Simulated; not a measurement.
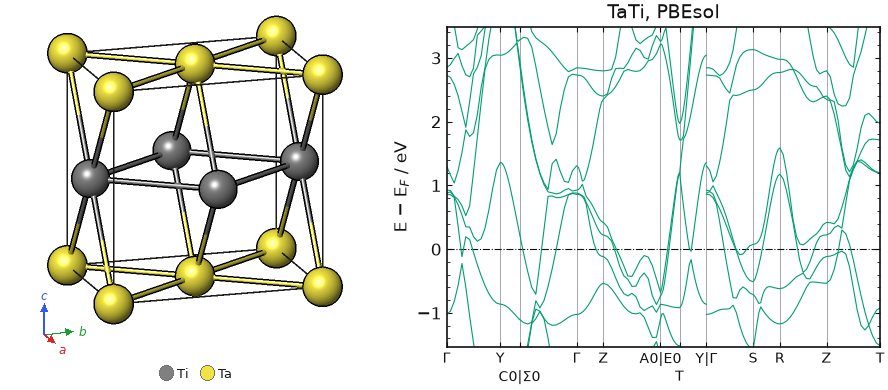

Band structure of TaTi, space group Cmmm (No. 65), 2 atoms in the cell, beside the structure. DFT PBEsol, scalar-relativistic, plane waves, PAW, no spin polarisation, 20×20×12 k mesh, 420 eV cutoff, Gaussian smearing of 0.1 eV. Energies are counted from the Fermi level.

A metal: 3 bands cross the Fermi level along this path. At S the nearest levels lie 0.51 eV below and 0.08 eV above the Fermi level.

The cell is at −6 GPa in this functional. Spin-orbit coupling is left out, which matters for Ta.

The PBEsol single point behind this (2 atoms in its input) took 39 s on one thread of Intel Xeon 6975P-C (Granite Rapids), with a peak memory of 0.87 GiB. The host was shared, and the program was a development build.
